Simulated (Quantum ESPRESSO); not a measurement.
# A series of single points on InAs

System: InAs (2 atoms in the cell).
Method: Kohn-Sham DFT of a periodic cell, LDA, PseudoDojo 0.4.1 SR LDA standard, no spin polarisation (Quantum ESPRESSO 7.5).

The 7 runs differ only in the geometry, by an even scaling of the cell at fixed fractional positions. The structure derives from an entry of the Crystallography Open Database.

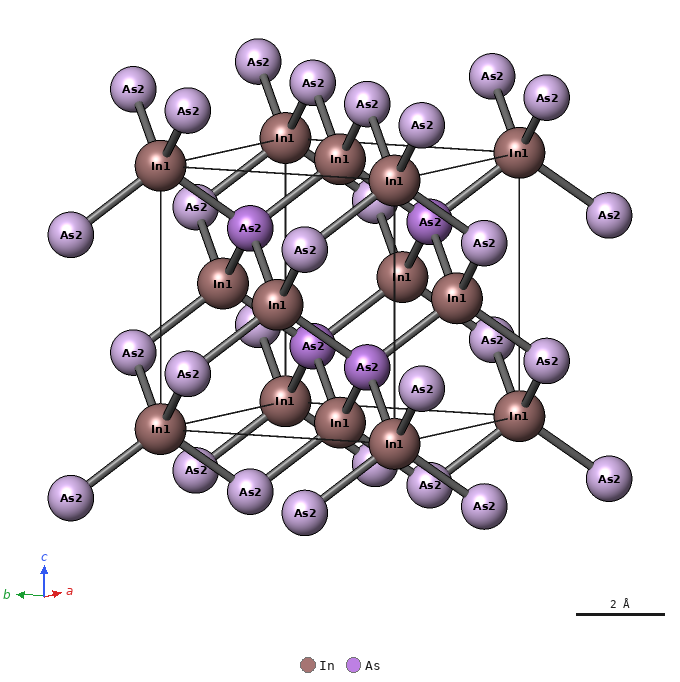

Figure 1. The structure of run 4 (ball-and-stick view of the cell 4 times as large as that of the calculation, set on its symmetry axes, seen at an oblique angle; neighbours outside the cell are drawn fainter; atoms are numbered from 1 in the order of the input).

## Input of run 4
```
&CONTROL
  calculation = 'scf'
  prefix = 'pwscf'
  outdir = './tmp'
  pseudo_dir = './pseudo'
  tprnfor = .true.
  tstress = .true.
  disk_io = 'nowf'
/
&SYSTEM
  ibrav = 0
  nat = 2
  ntyp = 2
  ecutwfc = 80
  nbnd = 21
  occupations = 'smearing'
  smearing = 'fd'
  degauss = 0.00367493
/
&ELECTRONS
  conv_thr = 4d-10
  electron_maxstep = 120
  mixing_beta = 0.5
/
ATOMIC_SPECIES
In   114.8180 In.upf
As    74.9216 As.upf
CELL_PARAMETERS angstrom
   0.0000000000    3.0180000000    3.0180000000
   3.0180000000    0.0000000000    3.0180000000
   3.0180000000    3.0180000000    0.0000000000
ATOMIC_POSITIONS crystal
In     0.0000000000    0.0000000000    0.0000000000
As     0.7500000000    0.7500000000    0.7500000000
K_POINTS automatic
8 8 8 0 0 0
```

Command:
```bash
OMP_NUM_THREADS=1 pw.x -in pw.in > pw.out
```

Run 5 differs from it as follows:
```diff
-   0.0000000000    3.0180000000    3.0180000000
-   3.0180000000    0.0000000000    3.0180000000
-   3.0180000000    3.0180000000    0.0000000000
+   0.0000000000    3.0379873375    3.0379873375
+   3.0379873375    0.0000000000    3.0379873375
+   3.0379873375    3.0379873375    0.0000000000
```

## Results, with one run withheld

| run | volume per atom (Å³) | free energy per atom, from the lowest run given (meV) | pressure (GPa) |
| --- | --- | --- | --- |
| 1 | 25.840 | 16.59 | 3.71 |
| 2 | 26.389 | 6.17 | 2.15 |
| 3 | 26.939 | 0.83 | 0.76 |
| 4 | 27.489 | 0.00 | −0.48 |
| 5 | 28.039 | ? | ? |
| 6 | 28.588 | 9.97 | −2.56 |
| 7 | 29.138 | 19.93 | −3.43 |

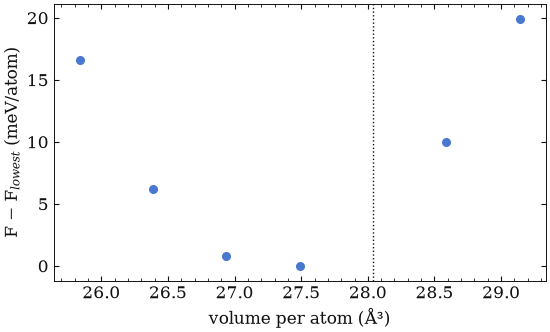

Figure 2. Free energy per atom of the runs given; the dotted line marks run 5.

Estimate the energy of run 5 from the others.

A cubic polynomial in V^(−2/3) (the Birch–Murnaghan form), fitted to the 6 runs given, misses them by under 0.01 meV per atom. With x = V^(−2/3) − 0.11014 Å⁻², it reads F = −0.18482 − 200.56 x + 9.5086e+05 x² + 3.556e+06 x³ (meV per atom). At run 5 it gives 3.20 meV per atom, and the run itself gives 3.19. The slope of the fit gives a pressure −dF/dV of −1.47 GPa there, and the run prints −1.58 GPa. The two needn't agree exactly: the fit is approximate, and the printed stress carries an error of its own. The fit has its minimum at 27.319 Å³ per atom, where V d²F/dV² gives 60.3 GPa: the bulk modulus at this level, since symmetry fixes the shape and the positions.

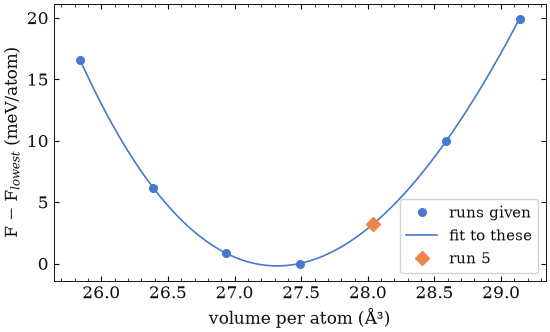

Figure 3. The fit and the withheld run.

## Some lines of the output (run 5)
```
[...]
     unit-cell volume          =     378.4291 (a.u.)^3
     number of k points=    29  Fermi-Dirac smearing, width (Ry)=  0.0037
     total energy              =    -344.46435649 Ry
     total energy              =    -344.47604830 Ry
     total energy              =    -344.47627476 Ry
     total energy              =    -344.47632253 Ry
     total energy              =    -344.47632718 Ry
     total energy              =    -344.47632739 Ry
     total energy              =    -344.47632740 Ry
     the Fermi energy is     7.6370 ev
!    total energy              =    -344.47632740 Ry
     The total energy is F=E-TS. E is the sum of the following terms:
     Computing stress (Cartesian axis) and pressure
          total   stress  (Ry/bohr**3)                   (kbar)     P=      -15.79
```

Run times: 7 timed runs behind this (LDA single point; inputs of 2 atoms) needed 38 to 43 s of wall time each (median 39 s), on one thread of Arm Neoverse V1. The hosts were shared with other jobs, which can slow a run.
